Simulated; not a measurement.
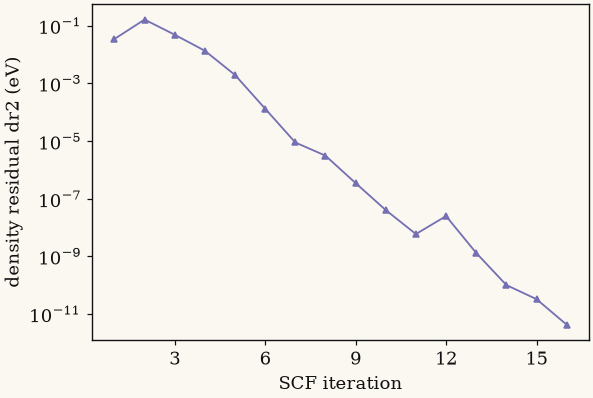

The plot shows the SCF iterations of a calculation: density residual dr2. The starting density is a sum of atomic densities corrected by a trained network.

MoWS4 (6 atoms in the cell), run with an electronic-structure code.

```
crystal:
  lattice:
    - [3.1862657416, 0.0, 0.0]
    - [-1.5931328708, 2.7593870754, 0.0]
    - [0.0, 0.0, 22.3960274382]
  atoms:
    - { symbol: Mo, position: [0.3333333333, 0.6666666667, 0.1351673256] }
    - { symbol: W, position: [0.6666666667, 0.3333333333, 0.4667009316] }
    - { symbol: S, position: [0.3333333333, 0.6666666667, 0.5368728744] }
    - { symbol: S, position: [0.6666666667, 0.3333333333, 0.0654156656] }
    - { symbol: S, position: [0.6666666667, 0.3333333333, 0.2049226111] }
    - { symbol: S, position: [0.3333333333, 0.6666666667, 0.3965256117] }
basis:
  ecutwfc: 420
kpoints:
  mp_grid: { grid: [12, 12, 2], shift: [0.5, 0.5, 0.5] }
hamiltonian:
  xc: pbe
scf:
  occupations: { method: fixed }
  convergence: { dr2_threshold: 1.0e-11 }
output:
  forces: true
  eigenvalues: true
  stress: true
```

Run as:
```bash
dft run input.yaml --threads 1 --pin off --max-ram 2560MiB --backend cpu --events-out ev --progress --plain --runs-dir out
```

How did this run end?

Answer. It converged, after 16 iterations. The residual falls unevenly and jumps up by a factor of two or more twice on the way down.

Timing: the run behind this (6 atoms in its input) took 67 s of wall time on one thread of Arm Neoverse V1, with a peak memory of 0.63 GiB. The host was shared, so the time is rough. The program was a development build.
